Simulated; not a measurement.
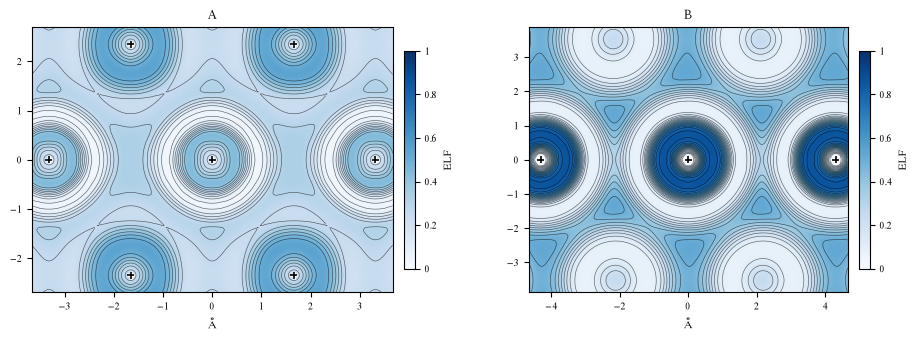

The electron localisation function of 2 systems, each on a plane through atoms (crosses mark nuclei in the plane).

Computed with an electronic-structure code, DFT PBEsol, scalar-relativistic, plane waves, PAW.

System 1: Sr, the (010) plane of the conventional cell. Space group C2/c; changed on purpose from its base cell (strain +0.0100 x Voigt [0, 0, 0, 0, 1, 0], atoms carried along).

System 2: MgPd, the (11̄0) plane of the conventional cell. Space group Pm-3m; changed on purpose from its base cell (strain +0.050 along x and y, +0.050 along z, atoms carried along); computed pressure about −12 GPa in this cell.

**Which map belongs to which system?**

Panel A is system 2, MgPd: the plane holds Mg and Pd. Mg–Pd (2.87 Å): the ELF is about 0.30 at the midpoint: no localised pair shows between them. Panel B is system 1, Sr: the plane holds Sr. Sr–Sr (4.31 Å): the ELF is about 0.30 at the midpoint: no localised pair shows between them.

Run times: of two timed runs behind this (PBEsol single point; inputs of 2 atoms), the shorter needed 5.9 s of wall time and the longer 32 s, on one thread of Arm Neoverse V1. The hosts were shared, and the program was a development build.
